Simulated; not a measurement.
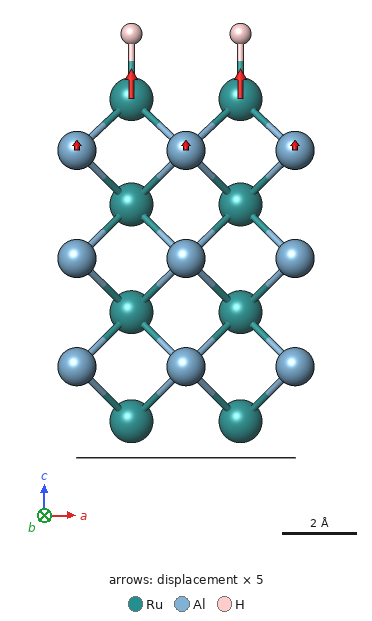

This is a constrained relaxation of a slab of composition Al3HRu4 (cut from the Pm-3m phase). The starting structure is drawn; red arrows show the displacements, 5 times their true length.

Style: ball-and-stick. Shown: the 2 × 2 repeat of the cell, outlined in the plane, without the vacuum, along the b axis.

Case: H put at a top Ru site. The slab is the (1 0 0) face of AlRu with H on it. 3 atoms are held fixed.

Computed with an electronic-structure code, DFT PBEsol, scalar-relativistic, plane waves, PAW. Set-up: plane-wave cutoff 420 eV; k-point mesh 10 × 10 × 1; occupations gaussian; smearing width 0.1 eV; no spin polarisation; dipole correction; atoms relaxed in a fixed cell; force threshold 0.03 eV/Å; at most 70 steps.

**Which element moves most?**

Ruthenium: up to 0.17 Å, against 0.06 Å for aluminium.

**What did the optimiser do to the structure, and how much energy did it gain?**

The largest move is that of a Ru atom, 0.17 Å along the normal (+c). By element the largest moves are Ru 0.17 Å, Al 0.06 Å. H stays in place. The cell doesn't change. Some distances before and after: Ru–Ru 2.876 → 3.050 Å, H–Ru 1.780 → 1.615 Å, Al–Ru 2.528 → 2.591 Å, Al–Ru 2.571 → 2.607 Å. Among the angles between lasting bonds that change: Al–Ru–Al 112.7° → 108.7°, Al–Ru–H 123.6° → 125.7°, Al–Ru–Al 72.1° → 70.1°. Over 3 geometry steps the energy falls by 0.192 eV per cell of the calculation. The largest force component left free by the constraints goes from 2.2 to 0.03 eV/Å. The run took 44 s on 2 threads of Intel(R) Xeon(R) Platinum 8375C CPU @ 2.90GHz (Ice Lake), on a shared host, peak memory 0.61 GiB.

Limits of the set-up: the periodic images lie only 3.0 Å apart, so the values are limited by the cell's size.
